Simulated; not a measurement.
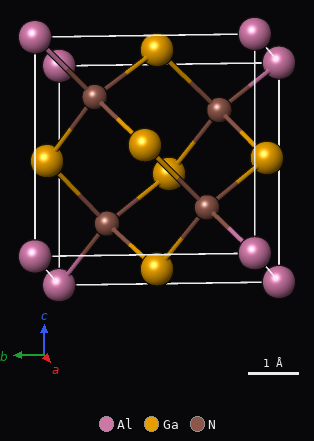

Lattice vibrations of a crystal of AlGa$_{3}$N$_{4}$, at the zone centre. The picture is a ball-and-stick view of the cell of the calculation, seen from a free direction.

Method: DFT r2SCAN, scalar-relativistic, plane waves, PAW.

Input
```yaml
crystal:
  lattice:
    - [4.4653444481, 0.0, 0.0]
    - [0.0, 4.4653444481, 0.0]
    - [0.0, 0.0, 4.4653444481]
  atoms:
    - { symbol: Al, position: [0.0, 0.0, 0.0] }
    - { symbol: Ga, position: [0.5, 0.5, 0.0] }
    - { symbol: Ga, position: [0.5, 0.0, 0.5] }
    - { symbol: Ga, position: [0.0, 0.5, 0.5] }
    - { symbol: "N", position: [0.755351055, 0.755351055, 0.244648945] }
    - { symbol: "N", position: [0.755351055, 0.244648945, 0.755351055] }
    - { symbol: "N", position: [0.244648945, 0.755351055, 0.755351055] }
    - { symbol: "N", position: [0.244648945, 0.244648945, 0.244648945] }
basis:
  ecutwfc: 500
kpoints:
  mp_grid: { grid: [6, 6, 6] }
hamiltonian:
  xc: r2scan
scf:
  occupations: { method: gaussian, width: 0.05 }
output:
  eigenvalues: true
phonons:
  method: fd
  supercell: [1, 1, 1]
  amplitude: 0.02
  eigenvectors: true
  dielectric: false
```

Run as
```bash
dft run input.yaml --threads 2 --pin off --max-ram 5120MiB --backend cpu --events-out ev --progress --plain --runs-dir out
```

Frequencies are those without the non-analytic (LO–TO) term.

Q: Give the spectrum at this point.

A: The calculation's cell holds 8 atoms, so there are 21 optical modes, in 8 levels. The optical modes span 2T₁ + 4T₂ + E + A₁. No level is unstable.

```tsv
level	symmetry	frequency (cm⁻¹)	activity
1	T₁	196	silent
2	T₂	242	infrared- and Raman-active
3	T₂	420	infrared- and Raman-active
4	T₂	572	infrared- and Raman-active
5	T₁	607	silent
6	T₂	662	infrared- and Raman-active
7	E	692	Raman-active
8	A₁	712	Raman-active
```

The modes drawn as arrows (one member of each degenerate set), 6 of the levels:

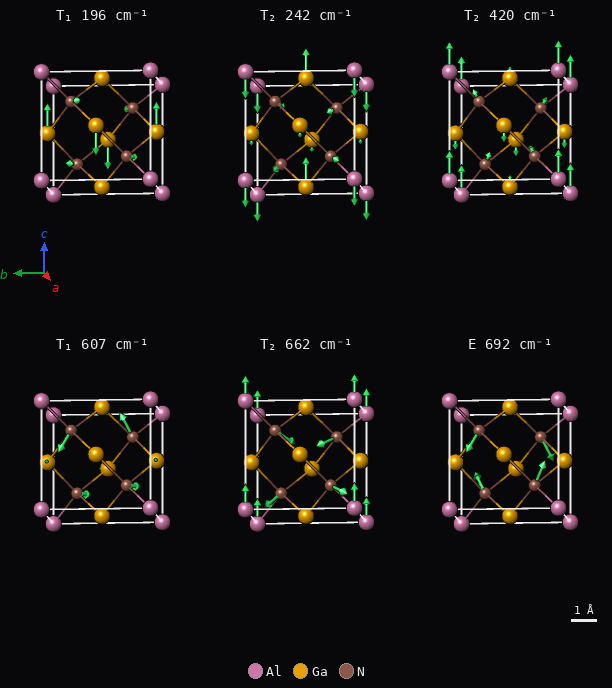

Run time: a run of the r2SCAN phonon calculation behind this took 2.9 min of wall time on 2 threads of Arm Neoverse V1, with a peak memory of 1.1 GiB. The host was shared, so the time is rough. The program was a development build.
